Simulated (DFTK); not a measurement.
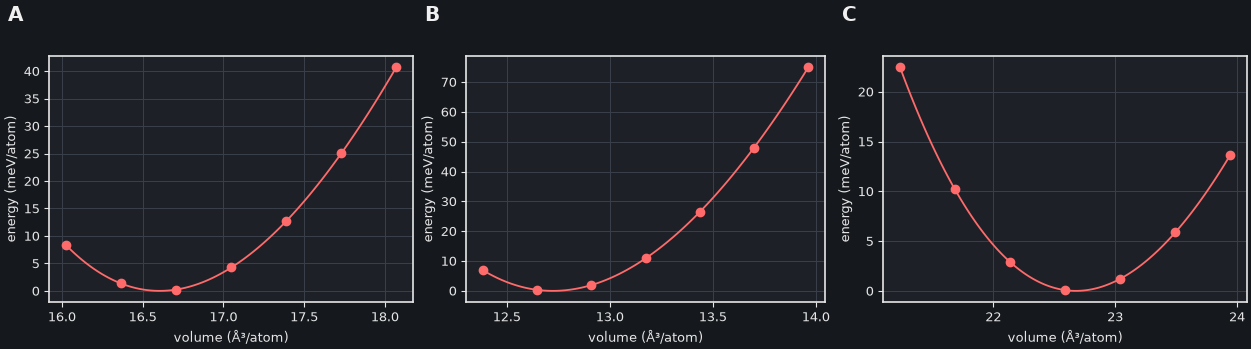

Each panel shows the energy against volume for one of these solids: Ag, Fm-3m (No. 225); GaAs, F-43m (No. 216); ZrC, P6_3/mmc (No. 194).

Method: plane-wave DFT, no spin polarisation; energies at scaled volumes of the given cell, shape and fractions fixed, counted from the fit's minimum, third-order Birch-Murnaghan fit (DFTK 0.8.2). Level: PBEsol.

Which panel belongs to which solid?

Answer. A is Ag (energy from 0.22 meV/atom to 40.73 meV/atom, V0 16.61 Å³/atom, B0 122 GPa); B is ZrC (energy from 0.35 meV/atom to 74.97 meV/atom, V0 12.72 Å³/atom, B0 233 GPa); C is GaAs (energy from 0.06 meV/atom to 22.47 meV/atom, V0 22.68 Å³/atom, B0 68.8 GPa).

For Ag, limits of the calculation: coarse k mesh.

For ZrC, limits of the calculation: the atomic fractions, and in a volume scan the shape, are frozen while scaling, which makes layered, chain and framework solids too stiff.

Cost: 3 timed runs behind this (PBEsol equation of state) took 2.6 to 69 min of wall time each, on one thread of Intel Xeon 6975P-C (Granite Rapids) or Intel Xeon at 2.5 GHz (Skylake/Cascade Lake). Launch command: `julia --threads=1 run.jl`. The hosts were shared, so the times are rough.
